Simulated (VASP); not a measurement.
System: zincblende ZnS, space group F-43m, 2 atoms in the primitive cell.

```cif
data_structure
_symmetry_space_group_name_H-M 'P 1'
_symmetry_Int_Tables_number 1
_cell_length_a 3.7906
_cell_length_b 3.7906
_cell_length_c 3.7906
_cell_angle_alpha 60.000
_cell_angle_beta 60.000
_cell_angle_gamma 60.000
_cell_volume 38.51
loop_
_atom_site_label
_atom_site_type_symbol
_atom_site_fract_x
_atom_site_fract_y
_atom_site_fract_z
_atom_site_occupancy
Zn1 Zn 0.25000 0.25000 0.25000 1
S1 S 0.00000 0.00000 0.00000 1
```

Computed with VASP 6.6.1: LDA, VASP PAW LDA potentials, release 64 (Zn, S), no spin polarisation, no spin-orbit coupling, 10×10×10 k mesh, 520 eV cutoff.

Predict the main features of the density of states.

There is a gap; over the k points computed it is 2.00 eV (direct to within 0.02 eV). Within the window shown, the tallest peak of the filled states lies 6.2 eV under the valence-band top, at about 11 states per eV and cell.

LDA, GGA and most meta-GGA functionals understate gaps. The cell was derived from a database entry in an earlier step, so it needn't be the measured one.

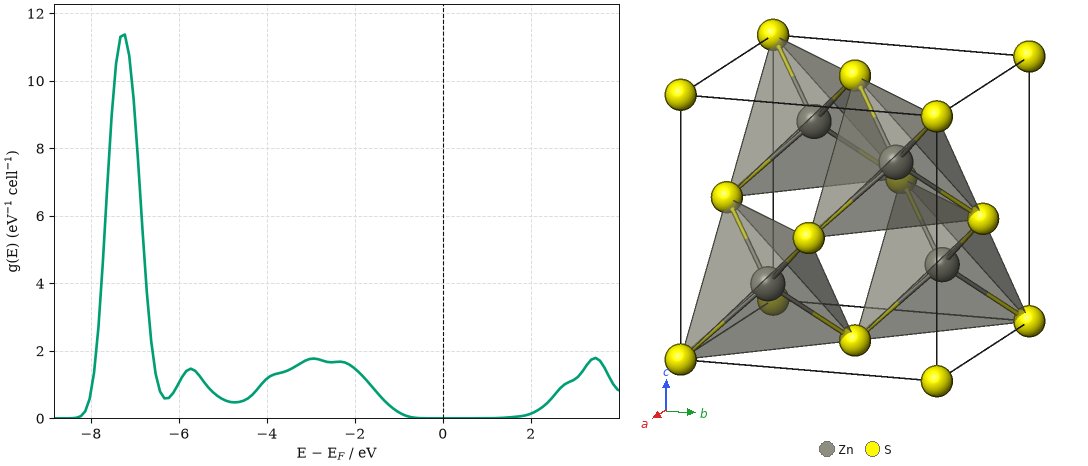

Density of states, beside the structure. Energies are counted from the Fermi level, put mid-gap where there is a gap. The DOS curve is built from the levels of the k mesh with Gaussians 0.55 eV wide, which also blur the band edges; ripples of that width can come from the mesh.

Run time: the LDA band structure behind this (2 atoms in its input) took 32 s on one MPI rank of Intel Xeon 6975P-C (Granite Rapids). Command: `mpirun -np 1 vasp_std > vasp.out`. The host was shared with other jobs.
